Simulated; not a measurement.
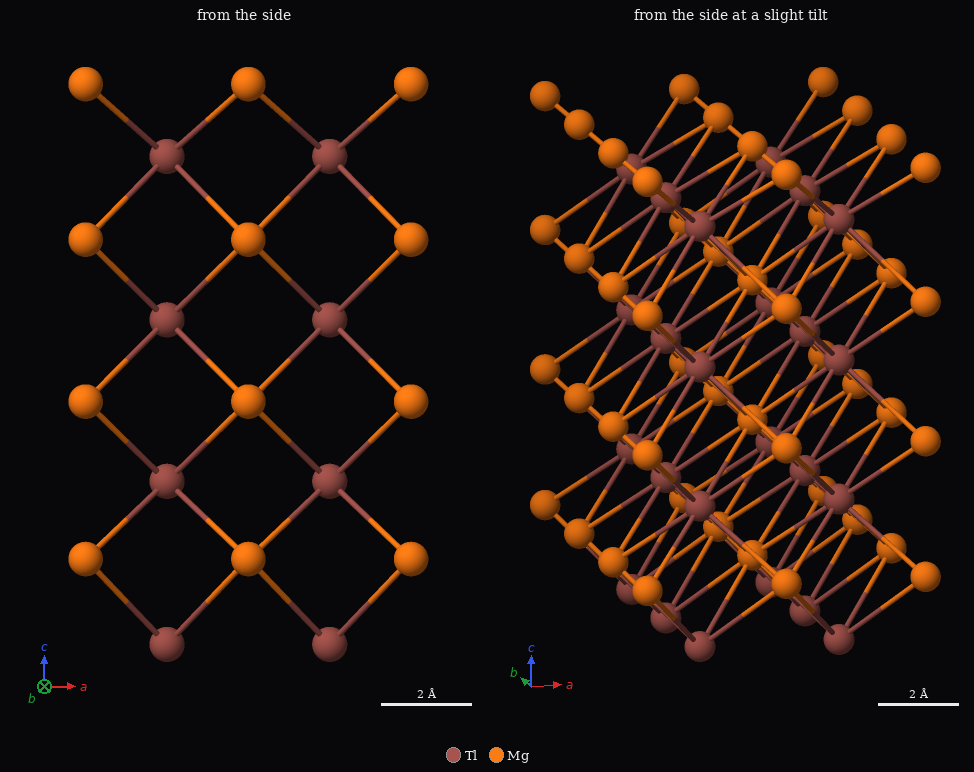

A ball-and-stick picture of a periodic slab, seen from the side and from the side at a slight tilt. The surface normal points up in side views; the vacuum is left out. 2×3 cells are drawn in the plane, with atoms at the edges repeated.

The cell holds 4 Mg, 4 Tl. The slab was cut from bulk MgTl (Pm-3m).

**How is each face terminated?**

The top face ends in Mg, the bottom face in Tl. The faces differ, so the slab can carry a dipole.

**What height do the atoms span?**

About 12 Å from the lowest to the highest atom.

**Name the atomic layers in order from the top face down.**

Eight planes: Mg / Tl / Mg / Tl / Mg / Tl / Mg / Tl.

**What is the orientation of the surface?**

(1 0 0).

Method used: DFT PBEsol, scalar-relativistic, plane waves, PAW. It ran with a basis cut at 420 eV, the zone sampled with 10×10×1 points, Gaussian smearing of 0.1 eV, no spin polarisation.

**What work functions does the calculation give?**

3.43 eV at the top and 3.84 eV at the bottom.

The initial geometry was a structure based on an entry of the Crystallography Open Database, from which, or from its relaxed cell, a slab was cut. The atoms were relaxed in a fixed cell with DFT PBEsol, scalar-relativistic, plane waves, PAW.

Cost: the PBEsol relaxation behind this (8 atoms in its input) took 2.3 min of wall time on one thread (processor not recorded). The program was a development build.
